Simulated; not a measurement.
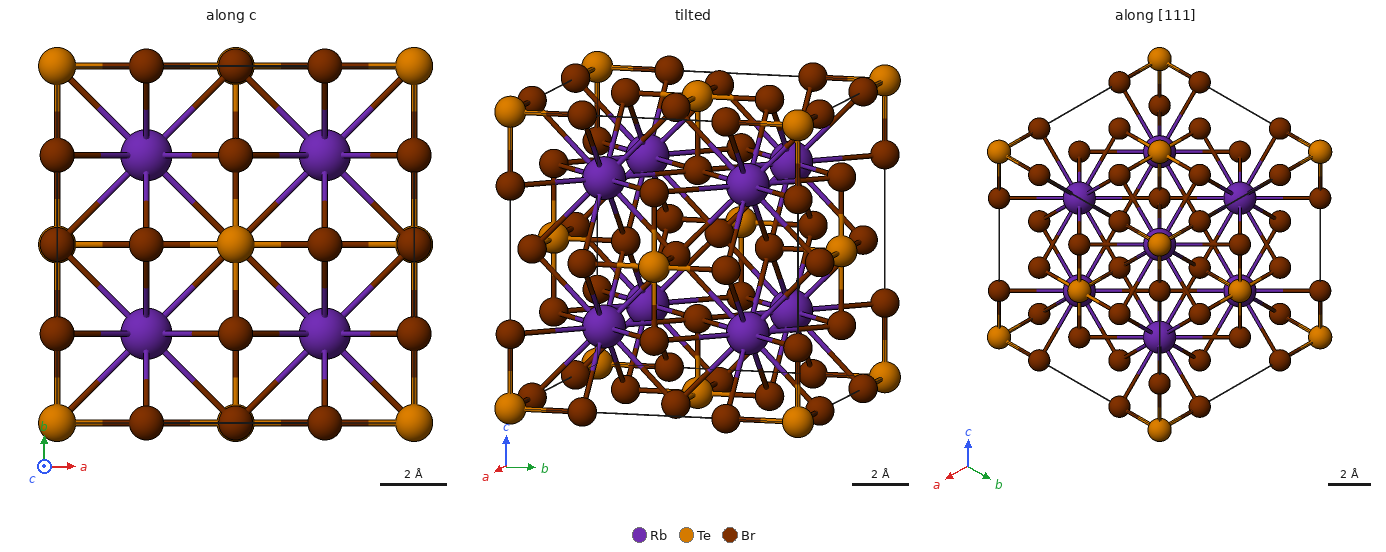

Structure drawing (ball-and-stick), viewed along the c axis, slightly off an axis and along [111]. Thin lines show the conventional unit cell, with boundary atoms drawn in all their periodic places.

The composition is Rb2TeBr6.

Q: What is the coordination of Rb?

A: Each Rb has twelve Br in a cuboctahedral arrangement at about 3.8 Å.

Q: How do the bonded atoms link up through the crystal?

A: With all bonds counted the structure is a three-dimensional framework. Leaving out the bonds to Rb, what remains is separate TeBr6 groups.

The structure comes from a structure listed in the Materials Project. Earlier steps of the study may have refined or changed the cell and positions. The program was used for an electronic-structure calculation on it.

A run of the PBEsol single point behind this (9 atoms in its input) needed 1.9 s of wall time on 2 threads of AMD EPYC 9R45 (Zen 5), with a peak memory of 0.65 GiB. The host was shared, and the program was a development build.
